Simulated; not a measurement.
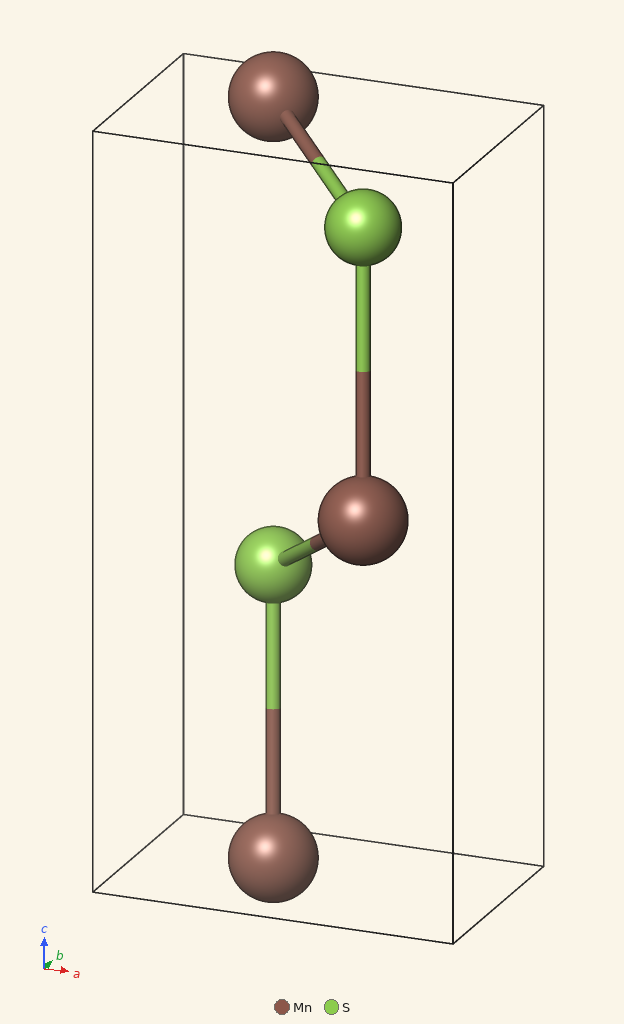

A ball-and-stick rendering, viewed slightly off an axis. Thin lines show the simulation cell, with boundary atoms drawn in all their periodic places.

```cif
data_structure
_symmetry_space_group_name_H-M 'P 1'
_symmetry_Int_Tables_number 1
_cell_length_a 4.0081
_cell_length_b 4.0081
_cell_length_c 6.4840
_cell_angle_alpha 90.000
_cell_angle_beta 90.000
_cell_angle_gamma 120.000
_cell_volume 90.21
loop_
_atom_site_label
_atom_site_type_symbol
_atom_site_fract_x
_atom_site_fract_y
_atom_site_fract_z
_atom_site_occupancy
Mn1 Mn 0.33333 0.66667 0.00000 1
Mn2 Mn 0.66667 0.33333 0.50000 1
S1 S 0.33333 0.66667 0.38500 1
S2 S 0.66667 0.33333 0.88500 1
```

Method used: unnamed code, DFT, PAW plane waves, r2SCAN. It ran with plane waves up to 500 eV, Brillouin-zone sampling on a 7×7×4 mesh, Fermi-Dirac smearing of 0.1 eV, collinear spins.

### Describe the magnetic solution.

In the lowest state found: antiferromagnetic (within this cell). Site moments: 1 Mn +4.2 μB and 1 Mn −4.2 μB. The net spin moment of the whole cell is 0.0 μB.

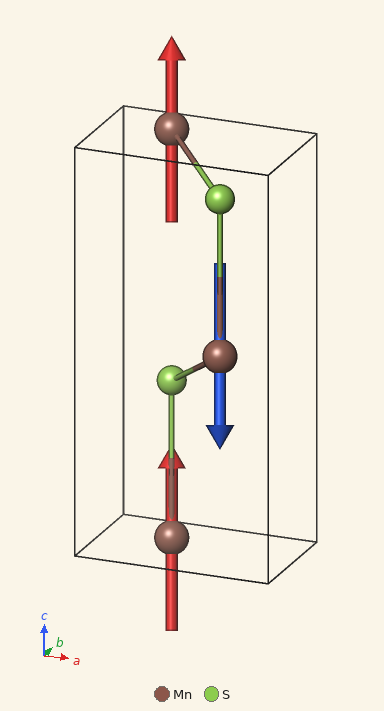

Arrows are the site magnetic moments above 0.25 μB (those induced on non-metal atoms are left out); longer means larger, and red and blue are up and down (without spin-orbit coupling the axis itself is arbitrary).

The picture shows a structure as deposited in the Crystallography Open Database, scaled to 102.4 % of the listed volume; the geometry isn't optimised. A calculation with the program used it as input.

Timing: the run behind this (4 atoms in its input) took 2.1 min on one thread (processor not recorded). The program was a development build.
